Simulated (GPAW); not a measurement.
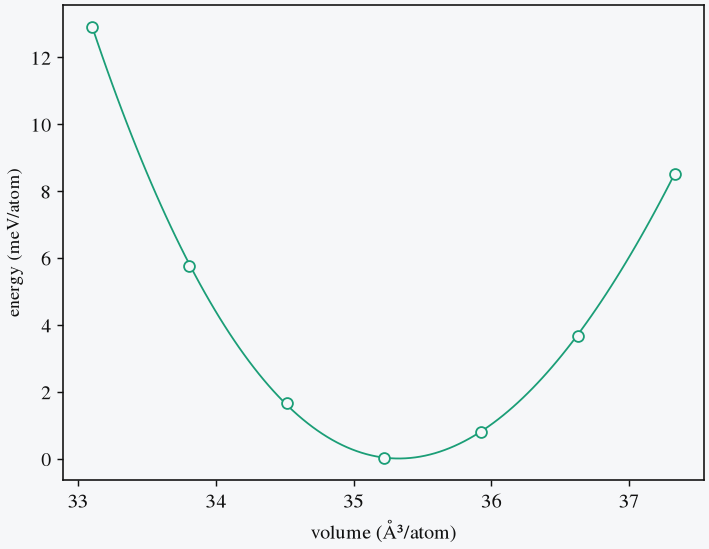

The plot gives the computed energy against volume for CsPbCl₃, space group Pm-3m (No. 221).

Cell as given: a = 5.605 Å, b = 5.605 Å, c = 5.605 Å, α = 90.00°, β = 90.00°, γ = 90.00°; 5 atoms.

Calculation (GPAW 26.7.0): PAW DFT in plane waves, on a grid or in atomic orbitals, no spin polarisation; energies at scaled volumes of the given cell, shape and fractions fixed, counted from the fit's minimum, third-order Birch-Murnaghan fit. Level: C09-vdW.

k mesh 4×4×4; occupations Fermi–Dirac; smearing width 0.05 eV; potentials GPAW PAW data sets (gpaw data 1.2.1); wave cutoff 600 eV; program settings basis pw.

Tabulate the plotted points.

| volume (Å³/atom) | energy (meV/atom) |
| --- | --- |
| 33.10 | 12.91 |
| 33.81 | 5.77 |
| 34.51 | 1.65 |
| 35.22 | 0.03 |
| 35.92 | 0.81 |
| 36.63 | 3.67 |
| 37.33 | 8.52 |

Keep in mind: spin-orbit coupling left out, heavy elements.

The C09-vdW equation of state behind this (5 atoms in its input) took 92 s (wall time) on one thread of AMD EPYC 9R45 (Zen 5). The host was shared, so the time is rough.
